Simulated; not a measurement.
**Two runs on TaP**

System: TaP (I4₁/amd, 4 atoms in the cell).
Method of run 1: DFT, PBE, plane waves, PAW, spin-orbit coupling, Ueff = 3 eV on Ta d.

The structure derives from an entry of the Crystallography Open Database. Text and figures count atoms from 1; the logs count them from 0 in places.

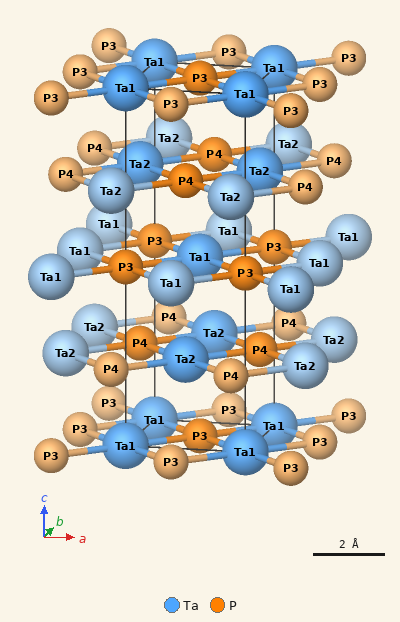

The structure (ball-and-stick view of the cell 2 times as large as that of the calculation, set on its symmetry axes, seen slightly off an axis; neighbours outside the cell are drawn fainter; atoms are numbered from 1 in the order of the input). Near neighbours in the crystal (not all of them lie inside the picture): Ta has 4 P at 2.48 Å; P has 4 Ta at 2.48 Å.

The input, run 1:
```yaml
crystal:
  lattice:
    - [3.504028997, 0.0, 0.0]
    - [0.0, 3.504028997, 0.0]
    - [1.7520144985, -1.7520144985, 5.211078823]
  atoms:
    - { symbol: Ta, position: [0.0, 0.0, 0.0] }
    - { symbol: Ta, position: [0.25, 0.25, 0.5] }
    - { symbol: P, position: [0.5, 0.5, 0.0] }
    - { symbol: P, position: [0.75, 0.75, 0.5] }
  symmetry: { detect: false }
basis:
  ecutwfc: 420
kpoints:
  mp_grid: { grid: [10, 10, 7] }
hamiltonian:
  xc: pbe
  hubbard: { sites: [{ species: Ta, l: d, u_eff: 3.0 }], double_counting: fll }
scf:
  occupations: { method: gaussian, width: 0.1 }
output:
  forces: true
  eigenvalues: true
  stress: true
magnetization:
  noncollinear: true
  spin_orbit: true
```

Launched with:
```bash
dft run input.yaml --threads 2 --pin off --max-ram 4096MiB --backend cpu --events-out ev --progress --plain --runs-dir out
```

Hardware: 2 threads of Intel Xeon @ 2.90GHz (Ice Lake), 192 GiB of memory available, shared host.

Output, shortened to warnings, some set-up lines, iterations and results (run 1):
```
Basis set: ecut = 420 eV, 1257 PW (Γ), exchange–correlation on 48×48×80 points (8 copies of the dense FFT grid, shifted against one another)
Symmetry: 1 space group operations + 1 with time reversal
k-points: 352 of 700 (time reversal used)
Initial density: superposition of atomic densities (chi_scale 0.1, normalization cell, long waves kept (reshape's long-wave potential 0.00 eV rms))
[...]
SCF iter   1: F=—  HF=-21414.601742 eV  |F-HF|=—  |Δ(HF+E_count)|=         —  Δρ=4.00e-2  dr2=7.59e-1  dr2_m=0.00e0 (ungated)  ethr=2.10e-3  |M|=0.00e0 ∫|m|=0.00e0 μB  …
SCF iter   2: F=—  HF=-21414.718800 eV  |F-HF|=—  |Δ(HF+E_count)|=   1.17e-1  Δρ=3.01e-2  dr2=3.98e-1  dr2_m=0.00e0 (ungated)  ethr=2.10e-3  |M|=0.00e0 ∫|m|=0.00e0 μB  …
SCF iter   3: F=—  HF=-21414.938312 eV  |F-HF|=—  |Δ(HF+E_count)|=   2.20e-1  Δρ=6.49e-3  dr2=3.69e-2  dr2_m=0.00e0 (ungated)  ethr=1.11e-3  |M|=0.00e0 ∫|m|=0.00e0 μB  …
SCF iter   4: F=—  HF=-21414.935528 eV  |F-HF|=—  |Δ(HF+E_count)|=   2.78e-3  Δρ=1.70e-3  dr2=1.54e-3  dr2_m=0.00e0 (ungated)  ethr=1.03e-4  |M|=0.00e0 ∫|m|=0.00e0 μB  …
SCF iter   5: F=—  HF=-21414.936643 eV  |F-HF|=—  |Δ(HF+E_count)|=   1.12e-3  Δρ=3.83e-4  dr2=5.81e-5  dr2_m=0.00e0 (ungated)  ethr=4.28e-6  |M|=0.00e0 ∫|m|=0.00e0 μB  …
SCF iter   6: F=—  HF=-21414.936713 eV  |F-HF|=—  |Δ(HF+E_count)|=   6.96e-5  Δρ=1.12e-4  dr2=5.87e-6  dr2_m=0.00e0 (ungated)  ethr=1.61e-7  |M|=0.00e0 ∫|m|=0.00e0 μB  …
SCF iter   7: F=—  HF=-21414.936717 eV  |F-HF|=—  |Δ(HF+E_count)|=   4.03e-6  Δρ=1.79e-5  dr2=1.49e-7  dr2_m=0.00e0 (ungated)  ethr=1.63e-8  |M|=0.00e0 ∫|m|=0.00e0 μB  …
SCF iter   8: F=-21414.936717 eV  HF=-21414.936717 eV  |F-HF|=4.80e-10  |Δ(HF+E_count)|=   6.77e-8  Δρ=3.52e-6  dr2=5.64e-9  dr2_m=0.00e0 (ungated)  ethr=2.78e-10  |M|=0.00e0 …
SCF 1 converged in 8 iterations: F = -21414.936717 eV  dr2 = 5.64e-9
SCF converged after 8 iterations
Magnetization: |M| = 0.0000 μB,  M = (+0.0000, +0.0000, +0.0000) μB
Absolute magnetization: 0.0000 μB (∫|m|)
  site 0: m = (+0.0000, +0.0000, +0.0000) μB, |m| = 0.0000 μB  (R = 1.02 Å)
  site 1: m = (+0.0000, +0.0000, +0.0000) μB, |m| = 0.0000 μB  (R = 1.02 Å)
  site 2: m = (+0.0000, +0.0000, +0.0000) μB, |m| = 0.0000 μB  (R = 1.02 Å)
  site 3: m = (+0.0000, +0.0000, +0.0000) μB, |m| = 0.0000 μB  (R = 1.02 Å)
Free energy (F): -21414.936717 eV
Harris-Foulkes:  -21414.936717 eV  (|F-HF|=4.80e-10)
Internal energy: -21414.923614 eV  (E = F + TS)
E sigma→0 (E₀):  -21414.930165 eV
Entropy (-TS):   -0.013103 eV (-3.276 meV/atom)
Fermi energy:    16.208754 eV
--- Per-component energies (eV) ---
  E_band       = -215.614956
  E_kinetic    = 878.016346
  E_local      = -1411.250198  (includes V_loc(G=0)·N_el)
  E_nonlocal   = 90.324269
  E_hartree    = 499.837213
  E_xc         = -561.941131
  E_vxc        = -532.884101  (∫ρ·V_xc dr)
  E_hubbard    = 7.087663  (on-site DFT+U / exact-exchange correction)
  E_vhub       = 1.637534  (the Hubbard potential's part of the band-sum identity)
  E_paw        = -17971.415331  (= ΣΔE_a)
  E_vpaw       = -241.135150  (= ΣTr[D̂ρ^β])
  E_aug_tail   = 0.000282  (compensation charges beyond the density's cutoff)
  E_ewald      = -2945.582727
  E_smearing   = -0.013103  (= −TS)
  E_closure    = 0.000000  (closes the sum)
  Σ components = -21414.936717   (vs F -21414.936717, Δ=0.00e0)
--- Hubbard shell moments (per corrected site; Tr N, ν in electrons; μ in μ_B) ---
  shell 0: Tr N=4.1793  μ_S=(+0.0000, -0.0000, +0.0000)  μ_L=(-0.0000, +0.0000, -0.0000)  μ=(-0.0000, +0.0000, -0.0000)  ν=0.1424 along (-0.707, +0.707, +0.001)
  shell 1: Tr N=4.1793  μ_S=(+0.0000, -0.0000, +0.0000)  μ_L=(-0.0000, -0.0000, +0.0000)  μ=(-0.0000, -0.0000, +0.0000)  ν=0.1424 along (-0.707, +0.707, +0.001)
--- Forces (eV/Å), atoms counted from 1 ---
  atom   1  Ta     0.00777746     0.00777746     0.00000000
  atom   2  Ta    -0.00777744    -0.00777747     0.00000002
  atom   3  P     -0.00259067    -0.00259067    -0.00000000
  atom   4  P      0.00259065     0.00259067    -0.00000001
  max |Σ_I F_I| component: 1.57e-8 eV/Å
--- Stress (GPa, compression-positive) ---
        3.978755       0.037452      -0.019820
        0.037452       3.978756       0.019820
       -0.019819       0.019820      -0.616221
  P = ⅓ Tr σ = 2.4471 GPa (24.471 kbar)
Occupation matrices written to [file]
```

For run 2 the input was changed thus:
```diff
-  symmetry: { detect: false }
-  hubbard: { sites: [{ species: Ta, l: d, u_eff: 3.0 }], double_counting: fll }
+  write_density: true
+  write_potential: true
+  elf: true
+  volumetric_format: npy
```

Predict how the results change.

The total energies belong to different models, so their difference says nothing on which is more stable or more accurate. The pressure goes from 2.45 to −0.02 GPa. The SCF takes 7 iterations against 8. The irreducible k-points go from 352 to 196. On the same kind of shared host run 2 took about 0.35 times as long.

Output, shortened to warnings, some set-up lines, iterations and results (run 2):
```
Warning: crystal.symmetry: narrowed to the stabiliser of the k-point mesh — unitary ops 16 → 4, anti-unitary 16 → 4; excluded 24 operations that carry a point of the 10×10×7 mesh (shift [0, 0, 0]) off the mesh (the run samples exactly the mesh kpoints.mp_grid names, as under crystal.symmetry.detect: false, and its converged state has the mesh's symmetry, not the crystal's; ε∞, the Born charges …
Basis set: ecut = 420 eV, 1257 PW (Γ), exchange–correlation on 48×48×80 points (8 copies of the dense FFT grid, shifted against one another)
Symmetry: 4 space group operations + 4 with time reversal
k-points: 196 of 700
Initial density: superposition of atomic densities (chi_scale 0.1, normalization cell, long waves kept (reshape's long-wave potential 0.00 eV rms))
[...]
SCF iter   1: F=—  HF=-21422.273777 eV  |F-HF|=—  |Δ(HF+E_count)|=         —  Δρ=3.84e-2  dr2=7.11e-1  dr2_m=0.00e0 (ungated)  ethr=3.10e-3  |M|=0.00e0 ∫|m|=0.00e0 μB  …
SCF iter   2: F=—  HF=-21422.208434 eV  |F-HF|=—  |Δ(HF+E_count)|=   6.53e-2  Δρ=2.94e-2  dr2=4.25e-1  dr2_m=0.00e0 (ungated)  ethr=1.98e-3  |M|=0.00e0 ∫|m|=0.00e0 μB  …
SCF iter   3: F=—  HF=-21422.108405 eV  |F-HF|=—  |Δ(HF+E_count)|=   1.00e-1  Δρ=2.41e-3  dr2=3.24e-3  dr2_m=0.00e0 (ungated)  ethr=1.18e-3  |M|=0.00e0 ∫|m|=0.00e0 μB  …
SCF iter   4: F=—  HF=-21422.108111 eV  |F-HF|=—  |Δ(HF+E_count)|=   2.94e-4  Δρ=6.89e-4  dr2=3.24e-4  dr2_m=0.00e0 (ungated)  ethr=8.99e-6  |M|=0.00e0 ∫|m|=0.00e0 μB  …
SCF iter   5: F=—  HF=-21422.108066 eV  |F-HF|=—  |Δ(HF+E_count)|=   4.50e-5  Δρ=1.69e-4  dr2=1.64e-5  dr2_m=0.00e0 (ungated)  ethr=9.00e-7  |M|=0.00e0 ∫|m|=0.00e0 μB  …
SCF iter   6: F=—  HF=-21422.108064 eV  |F-HF|=—  |Δ(HF+E_count)|=   1.73e-6  Δρ=4.24e-5  dr2=1.97e-6  dr2_m=0.00e0 (ungated)  ethr=4.55e-8  |M|=0.00e0 ∫|m|=0.00e0 μB  …
SCF iter   7: F=-21422.108064 eV  HF=-21422.108064 eV  |F-HF|=2.10e-8  |Δ(HF+E_count)|=   4.18e-7  Δρ=7.96e-6  dr2=4.03e-8  dr2_m=0.00e0 (ungated)  ethr=2.78e-10  |M|=0.00e0 …
SCF 1 converged in 7 iterations: F = -21422.108064 eV  dr2 = 4.03e-8
SCF converged after 7 iterations
Magnetization: |M| = 0.0000 μB,  M = (+0.0000, +0.0000, +0.0000) μB
Absolute magnetization: 0.0000 μB (∫|m|)
  site 0: m = (+0.0000, +0.0000, +0.0000) μB, |m| = 0.0000 μB  (R = 1.02 Å)
  site 1: m = (+0.0000, +0.0000, +0.0000) μB, |m| = 0.0000 μB  (R = 1.02 Å)
  site 2: m = (+0.0000, +0.0000, +0.0000) μB, |m| = 0.0000 μB  (R = 1.02 Å)
  site 3: m = (+0.0000, +0.0000, +0.0000) μB, |m| = 0.0000 μB  (R = 1.02 Å)
Free energy (F): -21422.108064 eV
Harris-Foulkes:  -21422.108064 eV  (|F-HF|=2.10e-8)
Internal energy: -21422.094797 eV  (E = F + TS)
E sigma→0 (E₀):  -21422.101431 eV
Entropy (-TS):   -0.013267 eV (-3.317 meV/atom)
Fermi energy:    16.037386 eV
--- Per-component energies (eV) ---
  E_band       = -216.367013
  E_kinetic    = 877.864984
  E_local      = -1412.021648  (includes V_loc(G=0)·N_el)
  E_nonlocal   = 90.024146
  E_hartree    = 500.838113
  E_xc         = -561.858866
  E_vxc        = -532.797103  (∫ρ·V_xc dr)
  E_paw        = -17971.359082  (= ΣΔE_a)
  E_vpaw       = -241.117296  (= ΣTr[D̂ρ^β])
  E_aug_tail   = 0.000283  (compensation charges beyond the density's cutoff)
  E_ewald      = -2945.582727
  E_smearing   = -0.013267  (= −TS)
  E_closure    = 0.000000  (closes the sum)
  Σ components = -21422.108064   (vs F -21422.108064, Δ=0.00e0)
--- Forces (eV/Å), atoms counted from 1 ---
  atom   1  Ta     0.00782578     0.00782578     0.00000000
  atom   2  Ta    -0.00782578    -0.00782578     0.00000000
  atom   3  P     -0.00341297    -0.00341297     0.00000000
  atom   4  P      0.00341297     0.00341297     0.00000000
  max |Σ_I F_I| component: 1.73e-18 eV/Å
--- Stress (GPa, compression-positive) ---
        0.238233       0.041824      -0.018147
        0.041824       0.238233       0.018147
       -0.018147       0.018147      -0.547954
  P = ⅓ Tr σ = -0.0238 GPa (-0.238 kbar)
```

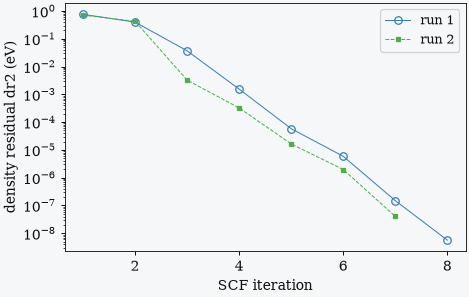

Convergence of the two runs: density residual dr2 against the SCF iteration. Run 1 takes 8 iterations in all, and run 2 takes 7.

The two runs side by side:

| quantity | run 1 | run 2 |
| --- | --- | --- |
| outcome | converged | converged |
| free energy per atom (eV) | −5353.7342 | −5355.5270 |
| energy per atom, smearing taken to zero (eV) | −5353.7325 | −5355.5254 |
| gap on the mesh (eV) | 0.00 | 0.00 |
| net moment of the cell (μB) | 0.00 | 0.00 |
| absolute moment of the cell (μB) | 0.00 | 0.00 |
| pressure (GPa) | 2.45 | −0.02 |
| largest force (eV/Å) | 0.011 | 0.011 |
| SCF iterations | 8 | 7 |
| irreducible k-points | 352 | 196 |
| plane waves at Γ | 1257 | 1257 |
| wall time (shared host) | 2.7 min | 58 s |

For run 2: Warnings: the k-point mesh lowers the symmetry that the run can use.
